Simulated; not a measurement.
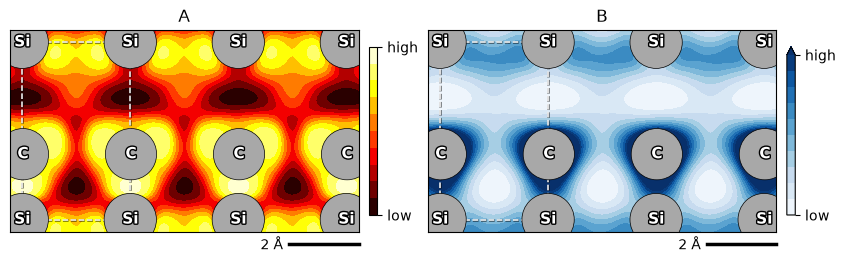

SiC: 2 fields on the (100) plane of the conventional cell, with unlabelled colour scales. Grey discs cover the atomic cores.

Space group P1; changed on purpose from its base cell (all atoms moved at random (sigma 0.03 A a component)); not relaxed (largest force 1.7 eV/Å).

Theory: DFT PBE, scalar-relativistic, plane waves, PAW.

> The panels show electron localisation function and valence pseudo-density in some order. Assign them.

Panel A: electron localisation function. Panel B: valence pseudo-density. From the grid: Si–C (1.87 Å): ρ is about 0.9 e/Å³ halfway; the ELF peaks at about 0.95 between the atoms; localised, covalent bonding.

Time and hardware: the PBE single point behind this needed 31 s of wall time on one thread of Intel Xeon Platinum 8259CL (Skylake/Cascade Lake). Shared host; development build.
